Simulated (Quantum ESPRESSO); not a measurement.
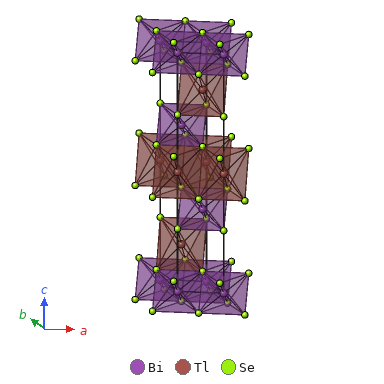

System: TlBiSe₂, space group R-3m (No. 166). The picture shows the conventional cell.

Input of the run:
```
&CONTROL
  calculation = 'scf'
  prefix = 'pwscf'
  outdir = './tmp'
  pseudo_dir = './pseudo'
  tprnfor = .true.
  tstress = .true.
  disk_io = 'nowf'
/
&SYSTEM
  ibrav = 0
  nat = 4
  ntyp = 3
  ecutwfc = 55
  ecutrho = 440
  nbnd = 28
  occupations = 'smearing'
  smearing = 'fd'
  degauss = 0.00367493
/
&ELECTRONS
  conv_thr = 8d-10
  electron_maxstep = 120
  mixing_beta = 0.5
/
ATOMIC_SPECIES
Bi   208.9804 Bi_pbe_v1.uspp.F.UPF
Tl   204.3800 Tl_pbe_v1.2.uspp.F.UPF
Se    78.9710 Se_pbe_v1.uspp.F.UPF
CELL_PARAMETERS angstrom
   2.1411642013    1.2362017280    7.5849806900
  -2.1411642013    1.2362017280    7.5849806900
   0.0000000000   -2.4724034560    7.5849806900
ATOMIC_POSITIONS crystal
Bi     0.0000000000    0.0000000000    0.0000000000
Tl     0.5000000000    0.5000000000    0.5000000000
Se     0.2611963700    0.2611963700    0.2611963700
Se     0.7388036300    0.7388036300    0.7388036300
K_POINTS automatic
7 7 7 0 0 0
```

Launched with:
```bash
OMP_NUM_THREADS=1 mpirun -n 2 pw.x -nk 2 -in pw.in > pw.out
```

Method: plane-wave DFT, no spin polarisation; energies at scaled volumes of the given cell, shape and fractions fixed, counted from the fit's minimum, third-order Birch-Murnaghan fit (Quantum ESPRESSO 7.5). Level: PBE.

- k mesh: 7×7×7
- occupations: Fermi–Dirac
- smearing width: 0.05 eV
- potentials: SSSP 1.3 efficiency PBE
- wave cutoff: 748.3 eV
- density cutoff: 5987 eV

What does the calculation give for the energy and pressure against volume? The volume takes the values 28.31, 28.91, 29.51, 30.12, 30.72, 31.32, 31.92 Å³/atom.

A third-order Birch–Murnaghan fit gives V0 = 30.77 Å³/atom, B0 = 44.2 GPa and B′ = 4.5. The energy is 31.59 meV/atom at volume 28.31 Å³/atom and 5.57 meV/atom at 31.92 Å³/atom; the lowest computed point is at volume 30.72 Å³/atom (0.01 meV/atom). The pressure falls from 4.30 GPa at volume 28.31 Å³/atom to −1.64 GPa at 31.92 Å³/atom, and changes sign near 30.68 Å³/atom.

| volume (Å³/atom) | energy (meV/atom) | pressure (GPa) |
| --- | --- | --- |
| 28.31 | 31.59 | 4.30 |
| 28.91 | 17.33 | 3.02 |
| 29.51 | 7.61 | 1.88 |
| 30.12 | 1.99 | 0.86 |
| 30.72 | 0.01 | −0.06 |
| 31.32 | 1.32 | −0.90 |
| 31.92 | 5.57 | −1.64 |

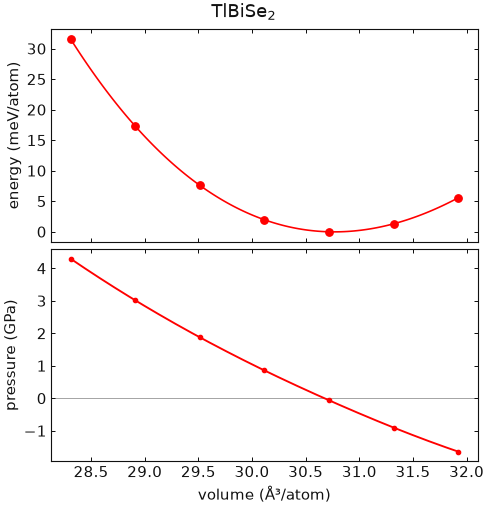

Caveats: spin-orbit coupling left out, heavy elements; the atomic fractions, and in a volume scan the shape, are frozen while scaling, which makes layered, chain and framework solids too stiff.

The PBE equation of state behind this (4 atoms in its input) took 21 min on 2 MPI ranks of Arm Neoverse V2. The host was shared, so the time is rough.
